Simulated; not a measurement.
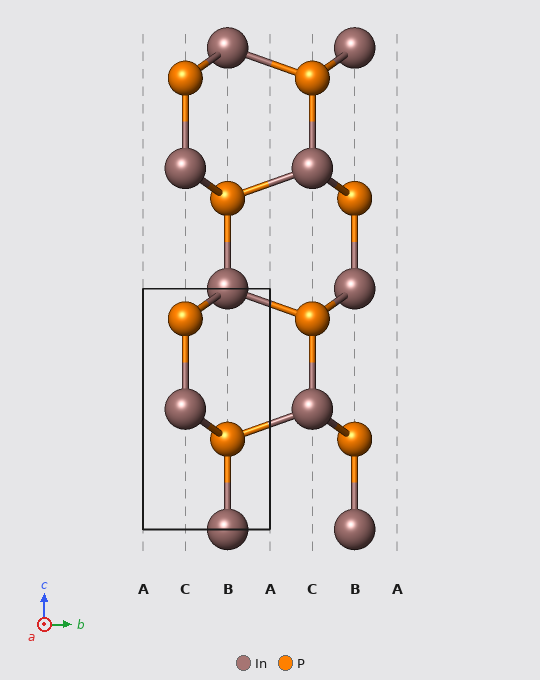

The picture looks along a close-packed row of the hexagonal mesh; c points upwards. The dashed lines mark the three columns A (0, 0), B (1/3, 2/3) and C (2/3, 1/3). The sequence starts with the first layer at or above the cell's origin.

System InP (space group P6_3mc, No. 186); source of the atomic positions: the input geometry of an electronic-structure calculation (not necessarily at equilibrium).

Q: Give the sequence of layers in one repeat, with element and column.

A: In(B) – P(B) – In(C) – P(C) (four layers in 6.84 Å).

Q: How are the P layers alone stacked?

A: P layers alone: BC, the hexagonal close-packed type.

Q: Which positions between or in the P layers do the other atoms fill?

A: In: two tetrahedral sites in each hexagonal cell.

Q: What short polytype symbol fits?

A: Polytype symbol 2H, the symbol of a tetrahedral polytype (number of double layers in the repeat and lattice).

A run of the PBE single point behind this (4 atoms in its input) took 1.7 s of wall time on 2 threads of Intel Xeon Platinum 8488C (Sapphire Rapids), with a peak memory of 0.41 GiB. The host was shared with other jobs. The program was a development build.
